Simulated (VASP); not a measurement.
Consider YNi2P2.

```yaml
crystal:
  lattice:
    - [3.85900, 0.00000, 0.00000]
    - [0.00000, 3.85900, 0.00000]
    - [0.00000, 0.00000, 9.33200]
  atoms:
    - { symbol: Y, position: [0.00000, 0.00000, 0.00000] }
    - { symbol: Y, position: [0.50000, 0.50000, 0.50000] }
    - { symbol: Ni, position: [0.50000, 0.00000, 0.25000] }
    - { symbol: Ni, position: [0.00000, 0.50000, 0.75000] }
    - { symbol: Ni, position: [0.00000, 0.50000, 0.25000] }
    - { symbol: Ni, position: [0.50000, 0.00000, 0.75000] }
    - { symbol: P, position: [0.00000, 0.00000, 0.62500] }
    - { symbol: P, position: [0.50000, 0.50000, 0.12500] }
    - { symbol: P, position: [0.00000, 0.00000, 0.37500] }
    - { symbol: P, position: [0.50000, 0.50000, 0.87500] }
```

Space group I4/mmm; not relaxed (largest force 0.3 eV/Å); computed pressure about 3 GPa in this cell; spin-polarised.

The calculation used VASP, Kohn-Sham DFT of a periodic cell, PBE, VASP PAW PBE potentials, minimal.

> Predict the valence pseudo-density between the atoms.

Ni–P (2.25 Å): the density is about 0.55 e/Å³ at the midpoint.
Y–Ni (3.03 Å): ρ at the midpoint is about 0.16 e/Å³.

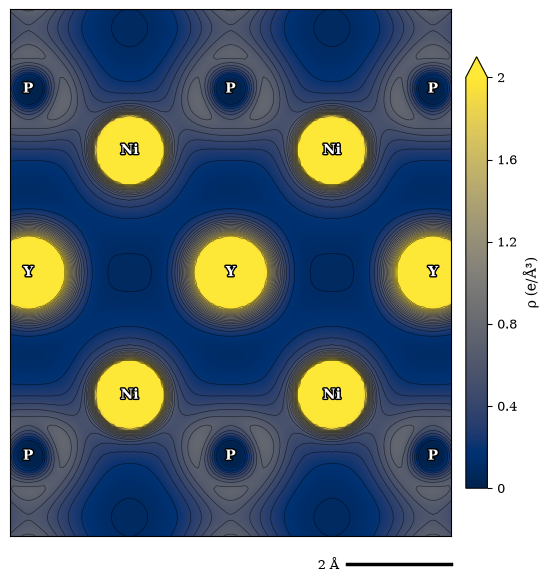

Computed valence pseudo-density on the (100) plane of the conventional cell. 

The PBE single point behind this (5 atoms in its input) took 6.6 min (wall time) on one MPI rank of AMD EPYC 9R45 (Zen 5). The host was shared with other jobs, which can slow a run.
